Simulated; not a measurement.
**Phonon calculation of MoTe₂ (part 2 of 3)**

The same run, continued: MoTe₂ (P6₃/mmc, 6 atoms in the cell); DFT PBEsol, scalar-relativistic, plane waves, PAW, spin-polarised; cutoff 420 eV, 8×8×2 k-mesh, Gaussian smearing of 0.05 eV, collinear spins. The structure derives from an entry of the Crystallography Open Database. It belongs to a series of runs on one base structure; here: phonons by finite displacements.

Geometry of the input (Å; fractional positions):
```
3.4940  0.0000  0.0000
-1.7470  3.0259  0.0000
0.0000  0.0000  14.0062
Te 0.3333  0.6667  0.6211
Te 0.6667  0.3333  0.1211
Te 0.3333  0.6667  0.8789
Te 0.6667  0.3333  0.3789
Mo 0.3333  0.6667  0.2500
Mo 0.6667  0.3333  0.7500
```

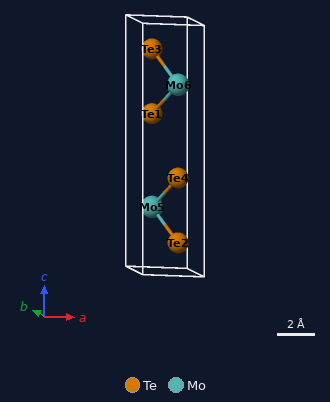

The structure (ball-and-stick view of the cell of the calculation, seen slightly off an axis; atoms are numbered from 1 in the order of the input). An atom can appear more than once, as a periodic image.

### Log, continued
```
  k-point 0 ↑: bands = ["-48.1841", "-48.1841", "-48.1738", "-48.1738", "-48.1738", "-48.1738", "-48.1738", "-48.1738", "-24.1227", "-24.1227", "-24.1227", "-24.1222", "-24.1222", "-24.1222", "-24.1098", "-24.1098", "-24.1094", "-24.1094", "-24.0981", "-24.0981", "-24.0981", "-24.0977", "-24.0977", "-24.0977", "-24.0974", "-24.0974", "-24.0972", "-24.0972", "-24.0854", "-24.0854", "-24.0854", "-24.0851", "-24.0851", "-24.0851", "-24.0745", "-24.0745", "-24.0745", "-24.0744", "-24.0744", "-24.0744",
      "-24.0563", "-24.0563", "-24.0563", "-24.0552", "-24.0552", "-24.0552", "-24.0514", "-24.0514", "-24.0514", "-24.0497", "-24.0497", "-24.0497", "-24.0482", "-24.0482", "-24.0482", "-24.0479", "-24.0479", "-24.0479", "-24.0437", "-24.0437", "-24.0422", "-24.0422", "-24.0350", "-24.0350", "-24.0350", "-24.0330", "-24.0330", "-24.0330", "-24.0327", "-24.0327", "-24.0313", "-24.0313", "-24.0234", "-24.0219", "-24.0143", "-24.0139", "-24.0139", "-24.0139", "-24.0138", "-24.0138",
      "-24.0138", "-24.0128", "-24.0006", "-24.0006", "-24.0006", "-23.9997", "-23.9997", "-23.9997", "-22.3898", "-22.3898", "-22.3689", "-22.3689", "-22.3689", "-22.3689", "-22.3689", "-22.3689", "-22.3140", "-22.3140", "-22.3140", "-22.3140", "-22.3140", "-22.3140", "-22.2448", "-22.2448", "-22.2448", "-22.2447", "-22.2447", "-22.2447", "-22.2163", "-22.2163", "-22.2163", "-22.2163", "-0.6159", "-0.2965", "0.2438", "0.7443", "1.5964", "1.5964", "1.5964", "1.7374",
      "1.7374", "1.7374", "1.8587", "1.8587", "1.8587", "1.9975", "1.9975", "1.9975", "6.5536", "6.5972", "6.5972", "6.5972", "6.8828", "6.8828", "6.8828", "7.5040", "7.5040", "7.5040", "7.6083", "7.6083", "7.6083", "7.8516", "8.5754", "8.5754", "8.5754", "9.2739", "9.2739", "9.2739", "9.3228", "9.9956", "9.9956", "9.9956", "10.0940", "10.0940", "10.0940", "10.5138", "10.5138", "10.5138", "10.6740", "10.6740",
      "10.6740", "10.7102", "10.7102", "10.7247", "10.7247", "11.3936", "11.4882", "11.4882", "11.4882", "11.5036", "11.5036", "11.5330", "11.5330", "11.5330", "11.5368", "11.5368", "11.9797", "11.9797", "11.9797", "12.1275", "12.2674", "12.2674", "12.2674", "12.4832", "13.8491", "13.8491", "13.8491", "13.9044", "13.9044", "13.9044", "14.0000", "14.0000", "14.0000", "14.3647", "14.3647", "14.3647", "15.1446", "15.1446", "15.1446", "15.5161",
      "15.5161", "15.6465", "15.6465", "15.7477", "15.7477", "15.8055", "15.8055", "15.8055", "15.9980", "15.9980", "16.2347", "16.2347", "16.2347", "16.4355", "16.4355", "16.4355", "16.5331", "16.5331", "16.5331", "16.6346", "16.6346", "16.6346", "17.8149", "17.8149"]
  k-point 1 ↑: bands = ["-48.1841", "-48.1841", "-48.1738", "-48.1738", "-48.1738", "-48.1738", "-48.1738", "-48.1738", "-24.1224", "-24.1224", "-24.1224", "-24.1224", "-24.1224", "-24.1224", "-24.1096", "-24.1096", "-24.1096", "-24.1096", "-24.0979", "-24.0979", "-24.0979", "-24.0979", "-24.0979", "-24.0979", "-24.0973", "-24.0973", "-24.0973", "-24.0973", "-24.0853", "-24.0853", "-24.0853", "-24.0853", "-24.0853", "-24.0853", "-24.0745", "-24.0745", "-24.0745", "-24.0745", "-24.0745", "-24.0745",
      "-24.0558", "-24.0558", "-24.0558", "-24.0558", "-24.0558", "-24.0558", "-24.0506", "-24.0506", "-24.0506", "-24.0506", "-24.0506", "-24.0506", "-24.0481", "-24.0481", "-24.0481", "-24.0481", "-24.0481", "-24.0481", "-24.0430", "-24.0430", "-24.0430", "-24.0430", "-24.0340", "-24.0340", "-24.0340", "-24.0340", "-24.0340", "-24.0340", "-24.0319", "-24.0319", "-24.0319", "-24.0319", "-24.0227", "-24.0227", "-24.0139", "-24.0139", "-24.0139", "-24.0139", "-24.0139", "-24.0139",
      "-24.0135", "-24.0135", "-24.0002", "-24.0002", "-24.0002", "-24.0002", "-24.0002", "-24.0002", "-22.3898", "-22.3898", "-22.3689", "-22.3689", "-22.3689", "-22.3689", "-22.3689", "-22.3689", "-22.3140", "-22.3140", "-22.3140", "-22.3140", "-22.3140", "-22.3140", "-22.2448", "-22.2448", "-22.2448", "-22.2448", "-22.2448", "-22.2448", "-22.2163", "-22.2163", "-22.2163", "-22.2163", "-0.4933", "-0.4933", "0.5278", "0.5278", "1.6491", "1.6491", "1.6491", "1.6491",
      "1.6491", "1.6491", "1.9460", "1.9460", "1.9460", "1.9460", "1.9460", "1.9460", "6.7328", "6.7328", "6.7328", "6.7328", "6.7328", "6.7328", "7.0519", "7.0519", "7.5260", "7.5260", "7.5260", "7.5260", "7.5260", "7.5260", "8.9667", "8.9667", "8.9667", "8.9667", "8.9667", "8.9667", "10.0425", "10.0425", "10.0425", "10.0425", "10.0425", "10.0425", "10.4043", "10.4043", "10.5601", "10.5601", "10.5601", "10.5601",
      "10.5601", "10.5601", "10.7173", "10.7173", "10.7173", "10.7173", "11.5203", "11.5203", "11.5203", "11.5203", "11.5281", "11.5281", "11.5281", "11.5281", "11.5281", "11.5281", "12.1220", "12.1220", "12.1220", "12.1220", "12.1220", "12.1220", "12.3923", "12.3923", "13.8720", "13.8720", "13.8720", "13.8720", "13.8720", "13.8720", "14.1990", "14.1990", "14.1990", "14.1990", "14.1990", "14.1990", "15.5541", "15.5541", "15.5541", "15.5541",
      "15.5870", "15.5870", "15.5870", "15.5870", "15.5870", "15.5870", "15.8995", "15.8995", "15.8995", "15.8995", "16.1149", "16.1149", "16.1149", "16.1149", "16.1149", "16.1149", "16.6084", "16.6084", "16.6084", "16.6084", "16.6084", "16.6084", "18.2078", "18.2078"]
  k-point 2 ↑: bands = ["-48.1826", "-48.1826", "-48.1753", "-48.1753", "-48.1738", "-48.1738", "-48.1738", "-48.1738", "-24.1195", "-24.1195", "-24.1191", "-24.1191", "-24.1182", "-24.1177", "-24.1082", "-24.1078", "-24.1060", "-24.1057", "-24.1002", "-24.0999", "-24.0999", "-24.0996", "-24.0961", "-24.0961", "-24.0957", "-24.0957", "-24.0941", "-24.0938", "-24.0887", "-24.0885", "-24.0869", "-24.0869", "-24.0865", "-24.0865", "-24.0783", "-24.0783", "-24.0782", "-24.0782", "-24.0778", "-24.0777",
      "-24.0565", "-24.0565", "-24.0549", "-24.0549", "-24.0541", "-24.0541", "-24.0538", "-24.0532", "-24.0532", "-24.0527", "-24.0506", "-24.0489", "-24.0477", "-24.0473", "-24.0451", "-24.0445", "-24.0434", "-24.0433", "-24.0433", "-24.0433", "-24.0430", "-24.0430", "-24.0372", "-24.0362", "-24.0362", "-24.0358", "-24.0347", "-24.0342", "-24.0342", "-24.0331", "-24.0328", "-24.0316", "-24.0216", "-24.0205", "-24.0149", "-24.0149", "-24.0144", "-24.0144", "-24.0143", "-24.0143",
      "-24.0123", "-24.0110", "-24.0027", "-24.0018", "-24.0009", "-24.0009", "-24.0001", "-24.0001", "-22.3785", "-22.3785", "-22.3575", "-22.3575", "-22.3575", "-22.3575", "-22.3468", "-22.3468", "-22.3249", "-22.3249", "-22.3139", "-22.3139", "-22.3139", "-22.3139", "-22.2562", "-22.2562", "-22.2562", "-22.2562", "-22.2406", "-22.2406", "-22.2389", "-22.2389", "-22.2205", "-22.2205", "-0.3900", "-0.0738", "0.4111", "0.8910", "1.0935", "1.3306", "1.4978", "1.5483",
      "1.5483", "1.7139", "1.7139", "1.7801", "1.8293", "1.8293", "2.0074", "2.0074", "6.8021", "6.9668", "6.9668", "7.2211", "7.2211", "7.2513", "7.5457", "7.7358", "7.7358", "7.7757", "7.7757", "8.0093", "8.0858", "8.2113", "8.4189", "8.6502", "8.6502", "9.2181", "9.2585", "9.3158", "9.3158", "9.5839", "9.5839", "9.8126", "9.8126", "10.1702", "10.2165", "10.2581", "10.2624", "10.4446", "10.5250", "10.5250",
      "10.6301", "10.6301", "10.7607", "10.7607", "10.7748", "10.8880", "10.8997", "10.8997", "10.9162", "10.9997", "11.1890", "11.2159", "11.2640", "11.4380", "11.4540", "11.4558", "11.8077", "11.9591", "11.9591", "11.9966", "12.1723", "12.1723", "12.2581", "12.3817", "13.6739", "13.6739", "13.7324", "13.9562", "14.0439", "14.0439", "14.1033", "14.1033", "14.1314", "14.2627", "14.4239", "14.4239", "14.6377", "14.6377", "14.8235", "14.8727",
      "14.9023", "14.9173", "14.9628", "15.2579", "15.3922", "15.3922", "15.5280", "15.5280", "15.5784", "15.6121", "15.8061", "15.8762", "16.2309", "16.3918", "16.6244", "16.6244", "16.7842", "16.7842", "16.9434", "17.3573", "17.3573", "17.8775", "18.1847", "18.5832"]
  k-point 7 ↓: bands = ["-48.1800", "-48.1800", "-48.1764", "-48.1764", "-48.1764", "-48.1764", "-48.1728", "-48.1728", "-24.1168", "-24.1168", "-24.1127", "-24.1127", "-24.1127", "-24.1127", "-24.1049", "-24.1049", "-24.1045", "-24.1045", "-24.1001", "-24.1001", "-24.0994", "-24.0994", "-24.0994", "-24.0994", "-24.0924", "-24.0924", "-24.0924", "-24.0924", "-24.0918", "-24.0918", "-24.0890", "-24.0890", "-24.0853", "-24.0853", "-24.0827", "-24.0827", "-24.0827", "-24.0827", "-24.0826", "-24.0826",
      "-24.0620", "-24.0620", "-24.0523", "-24.0523", "-24.0523", "-24.0523", "-24.0515", "-24.0515", "-24.0501", "-24.0501", "-24.0501", "-24.0501", "-24.0475", "-24.0475", "-24.0444", "-24.0444", "-24.0439", "-24.0439", "-24.0439", "-24.0439", "-24.0429", "-24.0429", "-24.0389", "-24.0389", "-24.0377", "-24.0377", "-24.0343", "-24.0343", "-24.0343", "-24.0343", "-24.0330", "-24.0330", "-24.0187", "-24.0187", "-24.0159", "-24.0159", "-24.0159", "-24.0159", "-24.0147", "-24.0147",
      "-24.0084", "-24.0084", "-24.0038", "-24.0038", "-24.0038", "-24.0038", "-23.9997", "-23.9997", "-22.3594", "-22.3594", "-22.3468", "-22.3468", "-22.3326", "-22.3326", "-22.3326", "-22.3326", "-22.3236", "-22.3236", "-22.3236", "-22.3236", "-22.3061", "-22.3061", "-22.2857", "-22.2857", "-22.2749", "-22.2749", "-22.2452", "-22.2452", "-22.2452", "-22.2452", "-22.2300", "-22.2300", "0.1536", "0.1536", "0.8915", "0.8915", "0.8915", "0.8915", "0.9860", "0.9860",
      "1.4948", "1.4948", "1.4948", "1.4948", "1.9265", "1.9265", "2.1389", "2.1389", "7.4583", "7.4583", "7.6682", "7.6682", "7.6902", "7.6902", "7.8991", "7.8991", "7.8991", "7.8991", "8.4919", "8.4919", "8.4919", "8.4919", "8.7877", "8.7877", "9.0618", "9.0618", "9.0727", "9.0727", "9.0727", "9.0727", "9.4595", "9.4595", "9.7946", "9.7946", "9.8711", "9.8711", "9.8946", "9.8946", "9.8946", "9.8946",
      "10.4270", "10.4270", "10.5495", "10.5495", "10.7468", "10.7468", "10.7468", "10.7468", "11.0913", "11.0913", "11.1981", "11.1981", "11.1981", "11.1981", "11.4800", "11.4800", "11.8632", "11.8632", "11.8632", "11.8632", "11.9416", "11.9416", "12.2272", "12.2272", "13.6233", "13.6233", "13.6233", "13.6233", "13.6663", "13.6663", "14.0508", "14.0508", "14.1967", "14.1967", "14.1967", "14.1967", "14.2313", "14.2313", "14.6170", "14.6170",
      "14.6864", "14.6864", "14.7820", "14.7820", "14.8653", "14.8653", "14.8653", "14.8653", "15.9251", "15.9251", "15.9983", "15.9983", "15.9983", "15.9983", "16.1546", "16.1546", "17.5230", "17.5230", "18.5108", "18.5108", "18.5108", "18.5108", "18.5309", "18.5309"]
--- Phonons: 3 displaced members + reference (amplitude 0.0025 Å, Σ member SCF iterations 27) ---
  symmetry images taken by strict's conditions (phonons.symmetry_images: auto; settled by no image being taken that strict refuses)
  ASR residual: 4.831e-5 → 0.000e0 eV/Å²; symmetrization residual: 3.173e-5 eV/Å²
  largest component of a force at the reference: 9.1e-4 eV/Å
  ASR residual per site (eV/Å²): 2.56e-5 2.56e-5 2.56e-5 2.56e-5 4.83e-5 4.83e-5
  Γ frequencies (cm⁻¹): 0.00 0.00 0.00 25.47 25.47 32.29 117.41 117.41 119.17 119.17 171.78 174.04 236.12 236.12 236.23 236.23 286.80 291.95
  density of states and harmonic sums: on the 20×20×5 q-mesh, interpolated from the force constants of a 2×2×1 supercell (no non-analytic term)
  largest difference from the sums on the solved wave vectors: F 1.48e-1 eV, S 2.12e-4 and C_V 6.45e-5 eV/K
  zero-point energy: 0.176409 eV/cell   skipped modes (ω ≤ 0): 3   left out of the sums: 8.33e-5 of the cell's modes: C_V's classical limit lies that fraction below 3 k_B per atom; for a crystal, a wire or a layer, F and S can be off by more, and a phonons.interpolated_qmesh denser along its periods is the remedy for the sampling
```

### File phthermo.tsv
```
# format = dft-phthermo/1
# interpolated_qmesh = 20 20 5
# force_constants_supercell = 2 2 1
# published_state_doubts = phonon_interpolation_lacks_dipole_term
# non_analytic_term = not included (the non-analytic LO-TO correction is not applied to the interpolated dynamical matrix; polar crystals: no LO-TO splitting at GAMMA, and LO and other optical branches, acoustic branches and sound speeds, and with them the density of states and the thermodynamics, can be off between the wave vectors that the force constants were sampled on, most near GAMMA; a larger extent of the force constants narrows that region and is not shown to mend the acoustic slopes)
# zero_point_energy_ev = 1.7640851657e-1
# n_skipped_modes = 3
# share_of_modes_left_out = 8.3333333333e-5
# rigid_motions_known_by = geometry
# t_k	f_vib_ev	s_ev_per_k	c_v_ev_per_k
0.0000	1.7640851657e-1	0.0000000000e0	0.0000000000e0
100.0000	1.4648095710e-1	7.8232419204e-4	1.0202494499e-3
200.0000	2.3137803156e-2	1.6277324966e-3	1.3731678319e-3
300.0000	-1.7016427034e-1	2.2056013851e-3	1.4667027045e-3
400.0000	-4.1303978801e-1	2.6331383549e-3	1.5024529859e-3
500.0000	-6.9381407762e-1	2.9704468423e-3	1.5195819079e-3
600.0000	-1.0051648242e0	3.2484128074e-3	1.5290468906e-3
700.0000	-1.3421104845e0	3.4845828370e-3	1.5348096351e-3
800.0000	-1.7010532422e0	3.6897903086e-3	1.5385725459e-3
900.0000	-2.0792765282e0	3.8711664963e-3	1.5411627714e-3
1000.0000	-2.4746581284e0	4.0336454764e-3	1.5430207534e-3
```

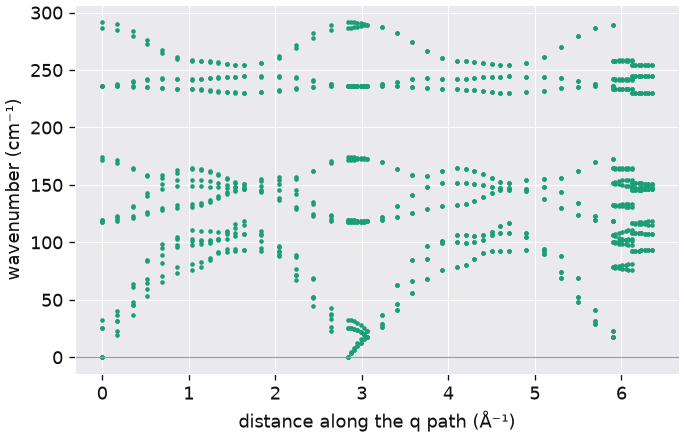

Phonon frequencies along the path of the input (imaginary ones negative). The highest is 292 cm⁻¹; no branch is clearly imaginary on this path.

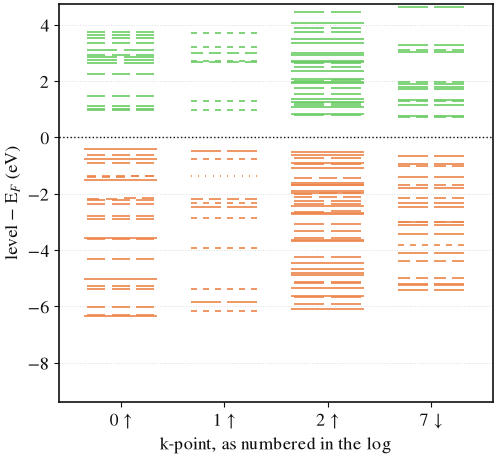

Kohn–Sham levels near the Fermi level (dotted) at the few k-points that the log prints; levels within 0.02 eV of each other stand side by side. Among these points the highest filled and lowest empty levels are 1.14 eV apart; the gap on the full mesh, 0.82 eV, has an edge at a point that isn't printed.

This output came from the following input.

Run time: the PBEsol phonon run behind this took 2.6 min on 4 threads of Arm Neoverse V2, with a peak memory of 4.9 GiB. Command: `dft run input.yaml --threads 4 --pin off --max-ram 7168MiB --backend cpu --events-out ev --progress --plain --runs-dir out`. The host was shared with other jobs. The program was a development build.
